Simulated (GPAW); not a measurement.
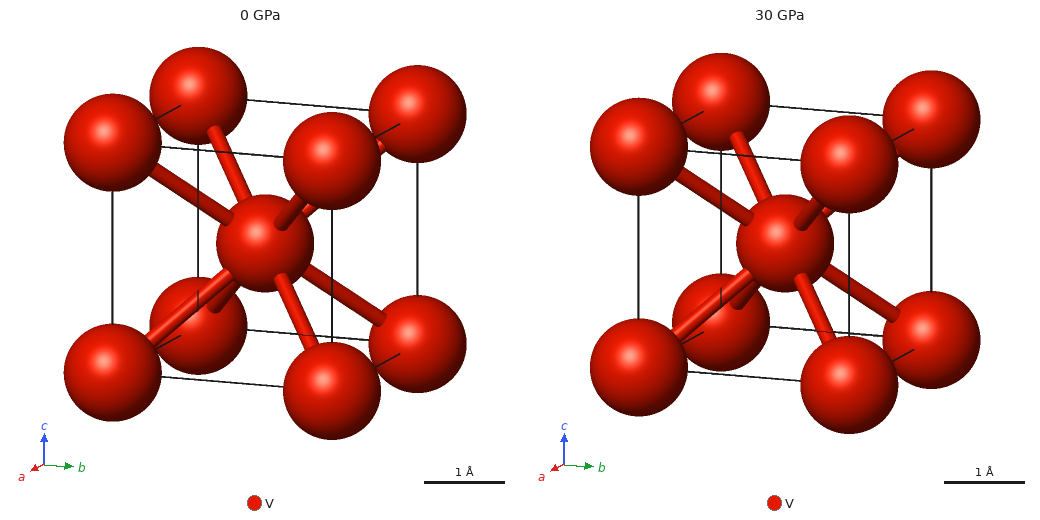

V, body-centred cubic (W type), space group Im-3m (No. 229), relaxed (cell and atoms) under a series of hydrostatic pressures; the conventional cell is drawn at the lowest and the highest, to one scale (sticks follow a distance rule). The start was a structure as deposited in the Crystallography Open Database.

Alike in all runs: GPAW 26.7.0; functional PBEsol; potentials PAW data sets generated in the run's folder for this functional; cutoff 600 eV; k mesh 12 × 12 × 12 on the run's cell of 1 atom; occupations fermi-dirac, width 0.05 eV; collinear spin, ferromagnetic start; no spin-orbit coupling.

| pressure (GPa) | volume (Å³/atom) | a (Å) |
| --- | --- | --- |
| 0.2 | 13.036 | 2.965 |
| 2.0 | 12.917 | 2.956 |
| 5.0 | ? | ? |
| 10.0 | 12.437 | 2.919 |
| 20.0 | 11.935 | 2.879 |
| 30.0 | 11.515 | 2.845 |

**What equation of state do the given rows imply, and what volume does it predict for the missing row?**

The fit gives V0 = 13.05 Å³/atom, B0 = 189 GPa and B0′ = 3.8, which puts the volume at 5.0 GPa at 12.73 Å³/atom. The run gave volume 12.728 Å³/atom; a 2.942 Å.

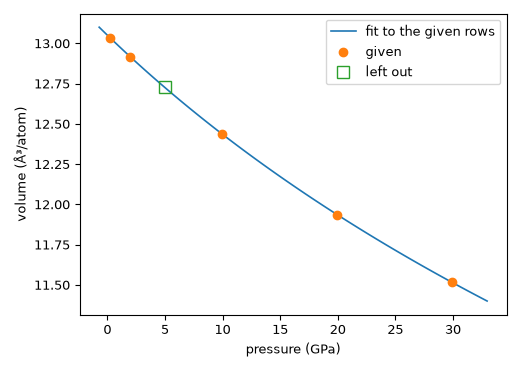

Volume against pressure, with the fit. The structure was kept in its own symmetry, so a change to another phase within this range wouldn't be seen.

Caveat: each step starts from the last one's moments, so a moment once lost doesn't come back; later steps reuse the first step's grids.

Cost: 6 timed runs behind this (PBEsol cell relaxation) needed 52 to 63 s of wall time each (median 61 s), on one thread of Arm Neoverse V2. The hosts were shared, so the times are rough.
